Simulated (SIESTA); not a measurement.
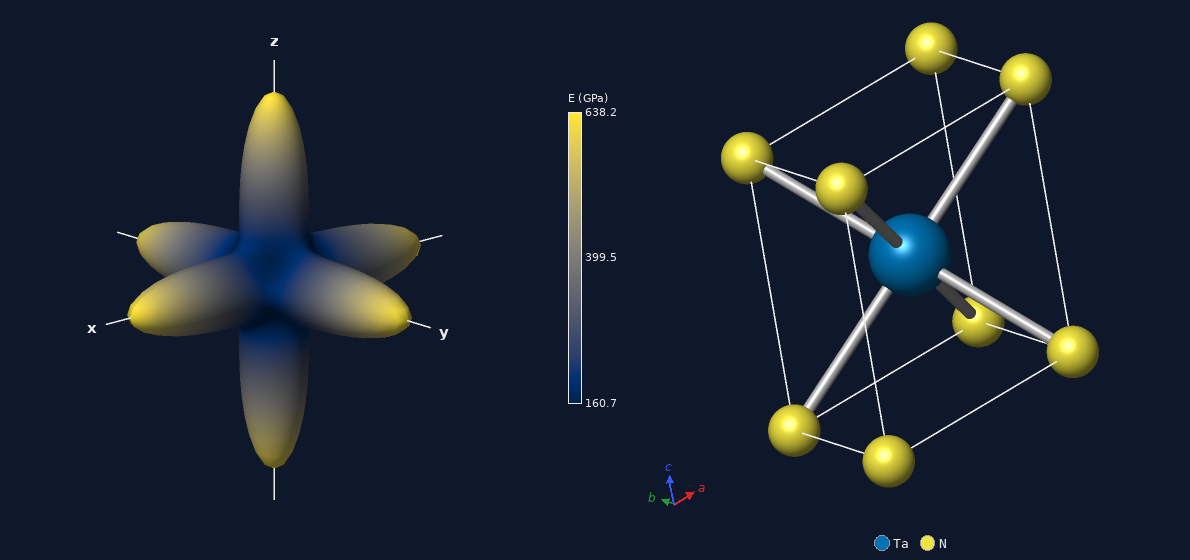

**Figure.** Young's modulus as a surface whose radius and colour give its value in each direction for TaN, space group Fm-3m (No. 225). The cell is drawn beside the plot.

Over all directions E runs from 161 to 638 GPa, a ratio of 4.0, a strong anisotropy. E is 638 GPa along x, y and z alike, and 161 GPa along the body diagonal x + y + z. The Hill averages are K = 355 GPa and G = 111 GPa; K/G = 3.20.

Computed with SIESTA 5.4.2: DFT in numerical atomic orbitals with pseudopotentials, no spin polarisation; elastic constants in Voigt order on the axes of the given cell. Level: PBEsol.

| setting | value |
| --- | --- |
| k mesh | 8×8×8 |
| occupations | Fermi–Dirac |
| smearing width | 0.05 eV |
| potentials | PseudoDojo 0.4 standard, converted to PSML, two zetas on semicore shells |
| program settings | basis DZP, mesh cutoff 800 Ry |

The given structure:
```
CELL_PARAMETERS angstrom
0.00000 2.20210 2.20210
2.20210 0.00000 2.20210
2.20210 2.20210 0.00000
ATOMIC_POSITIONS crystal
Ta 0.50000 0.50000 0.50000
N 0.00000 0.00000 0.00000
```

Caveats: mulliken charges of long orbitals; short basis over semicore shells.

Time and hardware: the PBEsol elastic-constant run behind this (2 atoms in its input) took 8.2 min of wall time on one thread of AMD EPYC 9R45 (Zen 5). The host was shared with other jobs.
